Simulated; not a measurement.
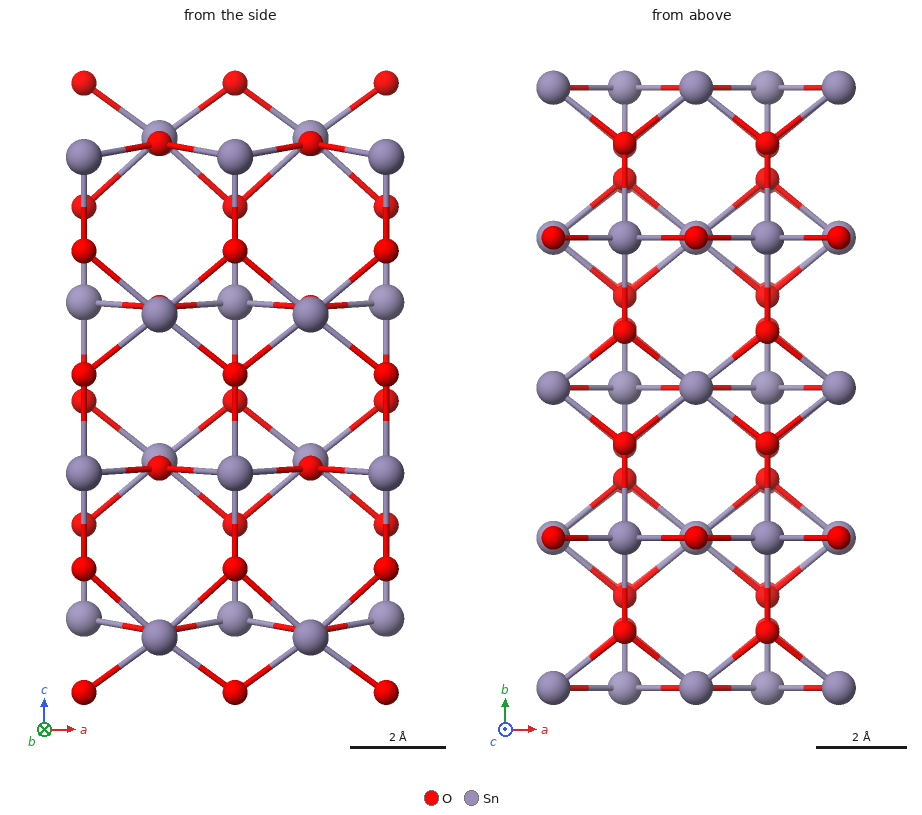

A ball-and-stick picture of a periodic slab, seen from the side and from above. The surface normal points up in side views; the vacuum is left out. 2×2 cells are drawn in the plane, with atoms at the edges repeated.

The cell holds 8 Sn, 16 O. The slab was cut from bulk SnO2 (P4_2/mnm).

Q: Are the two faces alike, and what ends them?

A: The top face ends in O, the bottom face in O. The two faces are alike.

Q: How far apart are the outermost atoms along the normal?

A: About 13 Å from the lowest to the highest atom.

Q: Which lattice plane is parallel to the surface?

A: (1 1 0).

Results below were computed with DFT r2SCAN, scalar-relativistic, plane waves, PAW; the settings were plane-wave cutoff 500 eV, an 8×4×1 sampling of the Brillouin zone, Gaussian smearing of 0.05 eV, no spin polarisation.

Q: How far below the vacuum level of the top face are the band edges?

A: The valence edge lies 7.83 eV below it (ionisation potential) and the conduction edge 6.41 eV (electron affinity). These are Kohn-Sham band edges, only estimates of the true removal and addition energies, and on cut faces they can belong to dangling-bond states in place of the bulk bands.

The model was built from a structure based on an entry of the Materials Project, from which, or from its relaxed cell, a slab was cut. The atoms were relaxed in a fixed cell with DFT r2SCAN, scalar-relativistic, plane waves, PAW.

The r2SCAN relaxation behind this (24 atoms in its input) took 30 min of wall time on 2 threads of Intel Xeon at 2.5 GHz (Skylake/Cascade Lake), with a peak memory of 3.1 GiB. Command: `dft run input.yaml --threads 2 --pin off --max-ram 5120MiB --backend cpu --events-out ev --progress --plain --runs-dir out`. The host was shared, so the time is rough. The program was a development build.
